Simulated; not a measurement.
The structure in question:

```yaml
crystal:
  lattice:
    - [3.06837, 0.00000, 0.00000]
    - [-1.53419, 2.65729, 0.00000]
    - [0.00000, 0.00000, 4.70932]
  atoms:
    - { symbol: Ti, position: [0.66667, 0.33333, 0.26004] }
    - { symbol: Ti, position: [0.33333, 0.66667, 0.73996] }
    - { symbol: O, position: [0.00000, 0.00000, 0.00000] }
```

Q: Interpret the file: composition, symmetry and coordination.

A: The structure is one of Ti$_{2}$O. The lattice is primitive hexagonal and the space group P-3m1 (No. 164). With Z = 1, the cell contains 2 Ti, 1 O. Ti is surrounded by three Ti and three O (2.87 Å to Ti, 2.15 Å to O). Each O atom is coordinated by six Ti in an octahedral arrangement at 2.15 Å. Some metal-metal contacts may not be counted. The bonds build a three-dimensional framework.

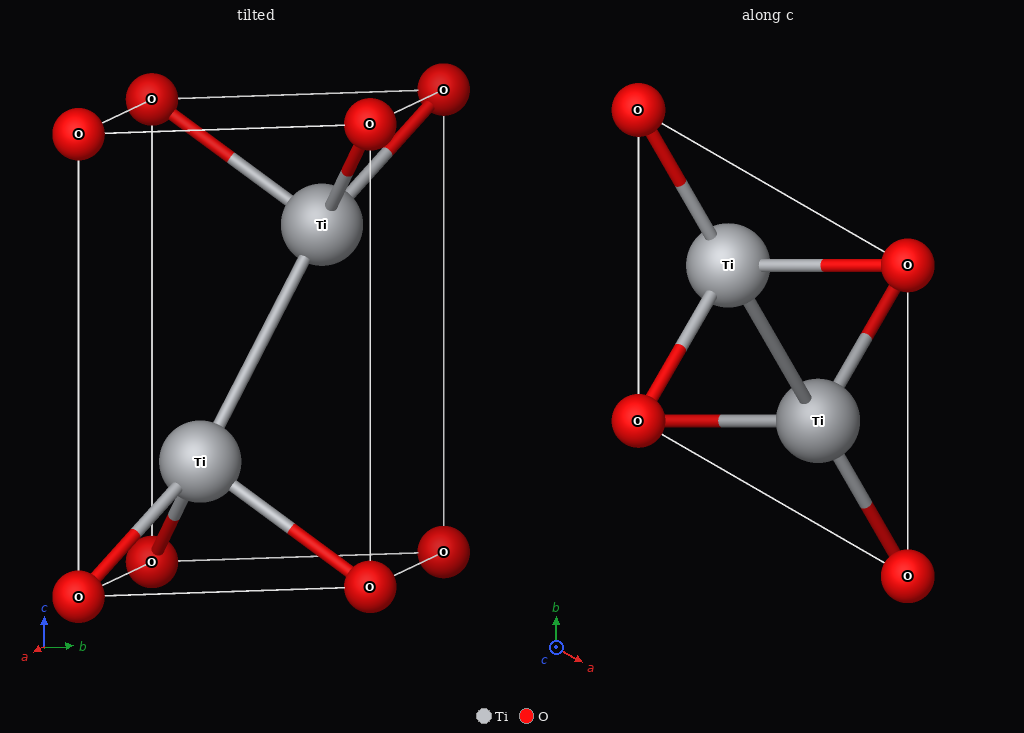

Drawn in the ball-and-stick manner and seen slightly off an axis and along the c axis. The parallelepiped is the conventional unit cell. Colours: titanium light grey, oxygen red.

Its origin is a structure based on an entry of the Crystallography Open Database. It was relaxed with DFT PBE, scalar-relativistic, plane waves, PAW under a constraint or pressure on the cell, so some stress remains.

At this level of theory the cell isn't at rest (stretched, at -6 GPa), so its distances can differ from those at equilibrium, the more so the softer the solid.

Timing: the PBE cell relaxation behind this (3 atoms in its input) took 38 s (wall time) on one thread (processor not recorded). The program was a development build.
